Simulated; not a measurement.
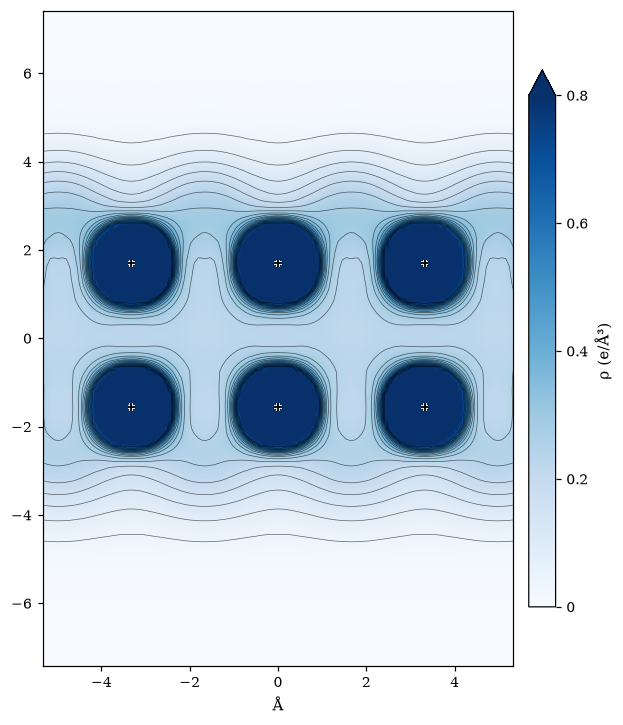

The valence pseudo-density on a plane through atoms (crosses mark nuclei in the plane).

Method: DFT PBE, scalar-relativistic, plane waves, PAW.

Candidates:
A. Al (slab), a = 2.85 Å, b = 2.85 Å, c = 45.50 Å, α = 90.00°, β = 90.00°, γ = 120.00°. Changed on purpose from its base cell (repeats removed: -1).
B. WO$_{3}$, a = 5.34 Å, b = 5.34 Å, c = 4.01 Å, α = 90.00°, β = 90.00°, γ = 90.00°. Space group P4/nmm; a cell that goes back to a database of computed crystals (as listed there, or changed since), not necessarily the ambient phase.
C. Ta (slab), a = 19.91 Å, b = 3.32 Å, c = 18.64 Å, α = 90.00°, β = 90.00°, γ = 90.00°. Relaxed with some atoms or directions held in place (force components of up to 1.5 eV/Å remain).

### Which system is this?

Candidate C: Ta on the (100) plane of the calculation cell, a cut from vacuum to vacuum, which holds Ta.

Run times: 3 timed runs behind this (inputs of 8 to 26 atoms) needed 66 s to 16 min of wall time each, on 1 to 4 threads of various AMD EPYC and Intel Xeon processors. The hosts were shared, and the program was a development build.
